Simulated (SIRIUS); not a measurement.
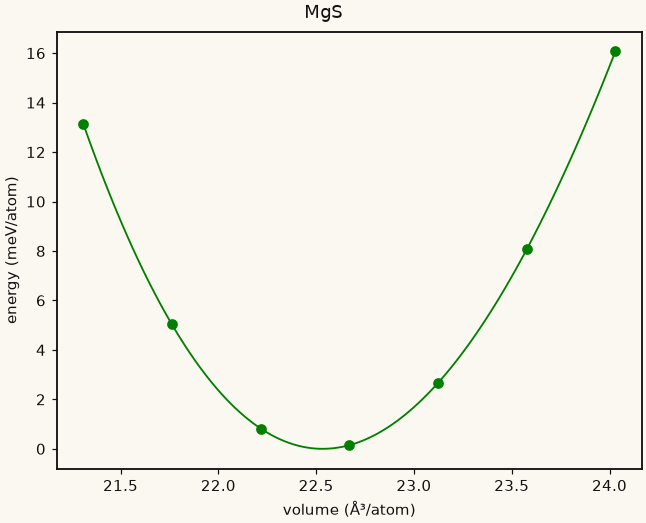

Calculation (SIRIUS 7.12.0): all-electron LAPW DFT, no spin polarisation; energies at scaled volumes of the given cell, shape and fractions fixed, counted from the fit's minimum, third-order Birch-Murnaghan fit. Level: PBEsol.

- k mesh: 8×8×4
- occupations: Fermi–Dirac
- smearing width: 0.05 eV
- potentials: all electron FP LAPW
- program settings: basis apw+lo standard, gk cutoff 3.5 1/bohr, pw cutoff 20 1/bohr

Cell as given: a = 4.035 Å, b = 4.035 Å, c = 6.432 Å, α = 90.00°, β = 90.00°, γ = 120.00°; 4 atoms.

Energy against volume for MgS, space group P6_3mc (No. 186).

A third-order Birch–Murnaghan fit gives V0 = 22.53 Å³/atom, B0 = 57.7 GPa and B′ = 4.0. The energy is 13.13 meV/atom at volume 21.31 Å³/atom and 16.07 meV/atom at 24.03 Å³/atom; the lowest computed point is at volume 22.67 Å³/atom (0.17 meV/atom).

Keep in mind: the atomic fractions, and in a volume scan the shape, are frozen while scaling, which makes layered, chain and framework solids too stiff.

Cost: the PBEsol equation of state behind this (4 atoms in its input) needed 16 min of wall time on one thread of Arm Neoverse V1. The host was shared with other jobs.
